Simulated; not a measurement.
Input of the run:

```yaml
crystal:
  lattice:
    - [1.58245, -5.57995, 0.0]
    - [1.58245, 5.57995, 0.0]
    - [0.0, 0.0, 4.9732]
  atoms:
    - { symbol: W, position: [0.09314, 0.90686, 0.5] }
    - { symbol: W, position: [0.90686, 0.09314, 0.0] }
    - { symbol: P, position: [0.298, 0.702, 0.3003] }
    - { symbol: P, position: [0.702, 0.298, 0.8003] }
    - { symbol: P, position: [0.4299, 0.5701, 0.6167] }
    - { symbol: P, position: [0.5701, 0.4299, 0.1167] }
hamiltonian:
  xc: r2scan
  pseudopotentials: { kind: paw }
kpoints:
  mp_grid: { grid: [9, 9, 6] }
  band_path:
    path:
      - [[0.0, 0.0, 0.0], [0.2701066347, 0.2701066347, 0.0], [0.0, 0.5, 0.0], [0.0, 0.5, 0.5], [0.2701066347, 0.2701066347, 0.5], [0.0, 0.0, 0.5], [0.0, 0.0, 0.0], [-0.5, 0.5, 0.0], [-0.2701066347, 0.7298933653, 0.0], [-0.2701066347, 0.7298933653, 0.5], [-0.5, 0.5, 0.5], [-0.5, 0.5, 0.0]]
      - [[0.0, 0.0, 0.5], [-0.5, 0.5, 0.5]]
    npoints: 14
scf:
  occupations: { method: fermi_dirac, width: 0.05 }
  n_extra_bands: 15
output:
  forces: true
  stress: true
  eigenvalues: true
  fatbands: false
```

System: WP₂, space group Cmc2_1 (No. 36), 6 atoms in the primitive cell.

Method: r2SCAN, built-in PAW, no spin polarisation, no spin-orbit coupling, 9×9×6 k mesh, 500 eV cutoff, Fermi-Dirac smearing of 0.05 eV.

What does the calculation give for the electronic structure? The path is Γ–X–S–R–A–Z–Γ–Y–X1–A1–T–Y|Z–T.

A metal: 2 bands cross the Fermi level along this path. The last band that the electron count would fill rises to 0.20 eV above the Fermi level at S, leaving holes there, and the next band dips to 0.33 eV below it between Y and X1, holding electrons: an overlap of 0.52 eV. At S the nearest levels lie 1.75 eV below and 0.20 eV above the Fermi level.

Spin-orbit coupling is left out, which matters for W. The PAW data sets were made with another functional. In reduced coordinates of the cell that was run, X is (0.27, 0.27, 0), S is (0, 0.5, 0), R is (0, 0.5, 0.5), A is (0.27, 0.27, 0.5), Z is (0, 0, 0.5), Y is (−0.5, 0.5, 0), X1 is (−0.27, 0.73, 0), A1 is (−0.27, 0.73, 0.5) and T is (−0.5, 0.5, 0.5).

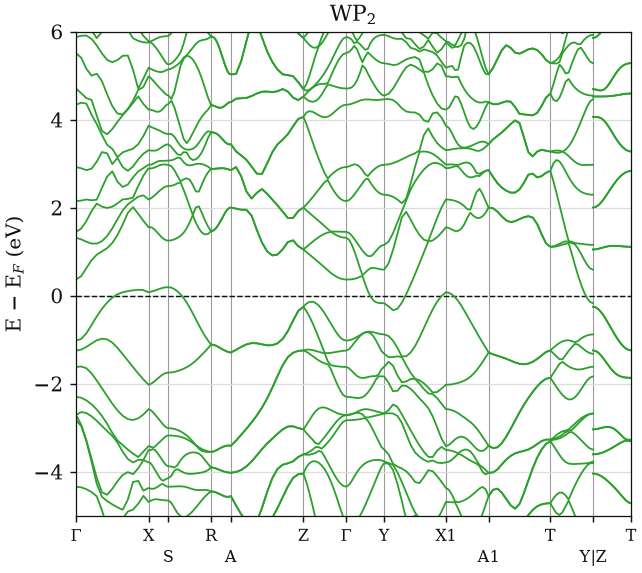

Band structure. Energies are counted from the Fermi level.

Time and hardware: a run of the r2SCAN band structure behind this (6 atoms in its input) took 56 s on 2 threads of Arm Neoverse V2, with a peak memory of 0.82 GiB. Launch command: `dft run input.yaml --threads 2 --pin off --max-ram 5632MiB --backend cpu --events-out ev --progress --plain --runs-dir out`. The host was shared, and the program was a development build.
